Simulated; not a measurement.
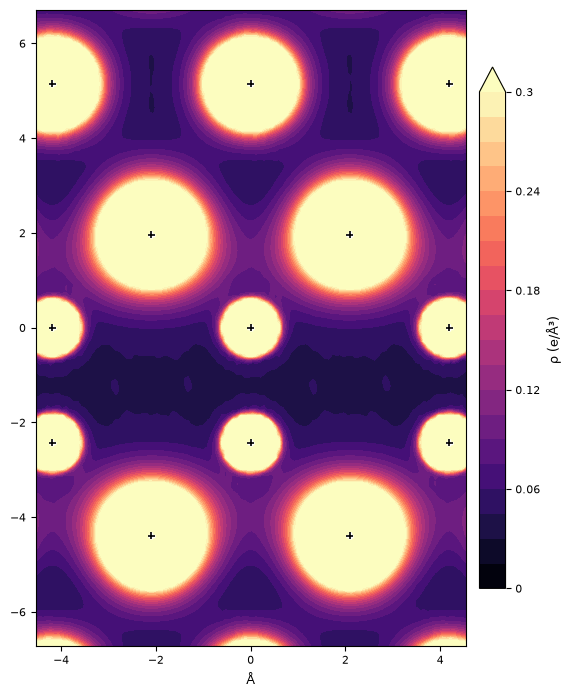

The valence charge density (pseudo) on a plane through atoms (crosses mark nuclei in the plane).

Computed with an electronic-structure code, DFT PBE, scalar-relativistic, plane waves, PAW.

Candidates:
A. CsCaBr3, a = 5.77 Å, b = 5.77 Å, c = 5.77 Å, α = 90.00°, β = 90.00°, γ = 90.00°. Space group Pm-3m; a cell that goes back to a database of computed crystals (as listed there, or changed since), not necessarily the ambient phase; started from the database_221 prototype, which need not be the ambient phase.
B. BaSiPt, a = 6.71 Å, b = 6.71 Å, c = 6.71 Å, α = 90.00°, β = 90.00°, γ = 90.00°. Space group P2₁3; a cell that goes back to a database of computed crystals (as listed there, or changed since), not necessarily the ambient phase; started from the database_198 prototype, which need not be the ambient phase.
C. Li2CuSn2, a = 4.19 Å, b = 4.19 Å, c = 12.72 Å, α = 90.00°, β = 90.00°, γ = 90.00°. Space group I4/mmm; started from the ThCr2Si2_139 prototype, which need not be the ambient phase; computed without spin polarisation.

Which system is this?

Candidate C: Li2CuSn2 on the (100) plane of the conventional cell, which holds Li, Cu and Sn. Li–Li (2.43 Å): ρ is about 0.04 e/Å³ halfway. Li–Sn (2.87 Å): the density is about 0.17 e/Å³ at the midpoint.

Timing: 3 timed runs behind this (PBE cell relaxation; inputs of 5 to 12 atoms) took 5.1 to 81 s of wall time each, on one thread of AMD EPYC 9R45 (Zen 5). Launch command: `dft run input.yaml --threads 1 --pin off --max-ram 2560MiB --backend cpu --events-out ev --progress --plain --runs-dir out`. The hosts were shared with other jobs. The program was a development build.
